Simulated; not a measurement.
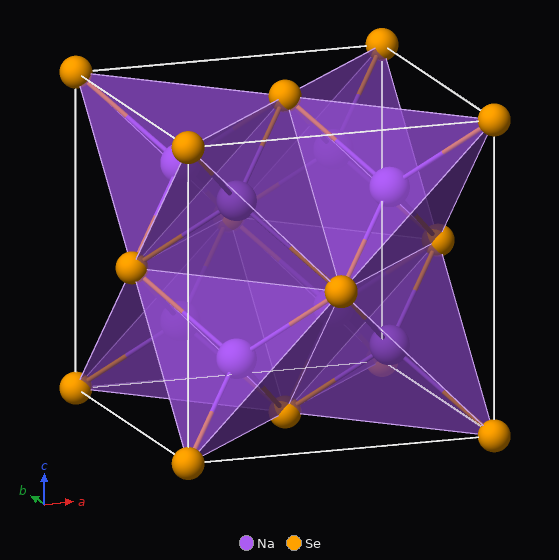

Shown here is a polyhedral view of the crystal, taken slightly off an axis. The parallelepiped is the conventional unit cell.

The structure is one of Na2Se. It belongs to space group Fm-3m (No. 225) and has a face-centred cubic lattice. Its structure type: antifluorite. The cell comprises 4 formula units: 8 Na, 4 Se. The polyhedra are NaSe4 tetrahedra; they share corners and edges. The neighbours of Na are four Se in a tetrahedral arrangement. Se is linked to eight Na in a cubic arrangement. The bonds build a three-dimensional framework.

Starting structure: a structure as deposited in the Crystallography Open Database. It is drawn as it came out of a relaxation with the program, DFT, HSE06, plane waves, PAW.

The HSE06 relaxation behind this (3 atoms in its input) took 76 s (wall time) on 2 threads (processor not recorded). The program was a development build.
